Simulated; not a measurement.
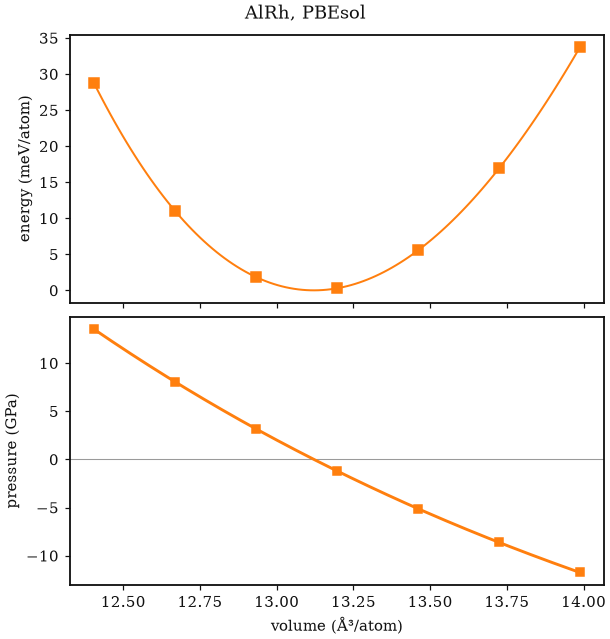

The plot gives the computed energy and pressure against volume for AlRh, space group Pm-3m (No. 221).

Structure:
```xyz
2
Lattice="2.9773 0.0000 0.0000 0.0000 2.9773 0.0000 0.0000 0.0000 2.9773" Properties=species:S:1:pos:R:3 pbc="T T T"
Rh    1.4887    1.4887    1.4887
Al    0.0000    0.0000    0.0000
```

How it was computed, with an electronic-structure code: plane-wave DFT, no spin polarisation; energies at scaled volumes of the given cell, shape and fractions fixed, counted from the fit's minimum, third-order Birch-Murnaghan fit. Level: PBEsol.

```
       setting                   value
        k mesh                   9×9×9
   occupations             Fermi–Dirac
smearing width                 0.05 eV
    potentials  built-in PAW earlier set
   wave cutoff                  900 eV
density cutoff                 3600 eV
```

What equilibrium volume and bulk modulus follow from the curve?

A third-order Birch–Murnaghan fit gives V0 = 13.12 Å³/atom, B0 = 212 GPa and B′ = 4.5.

What does the pressure do across the range?

It falls from 13.52 GPa at volume 12.40 Å³/atom to −11.75 GPa at 13.99 Å³/atom, and changes sign near 13.12 Å³/atom.

Timing: the PBEsol equation of state behind this (2 atoms in its input) took 16 s (wall time) on 2 threads of AMD EPYC 7R43 (Zen 3). The host was shared, so the time is rough. The program was a development build.
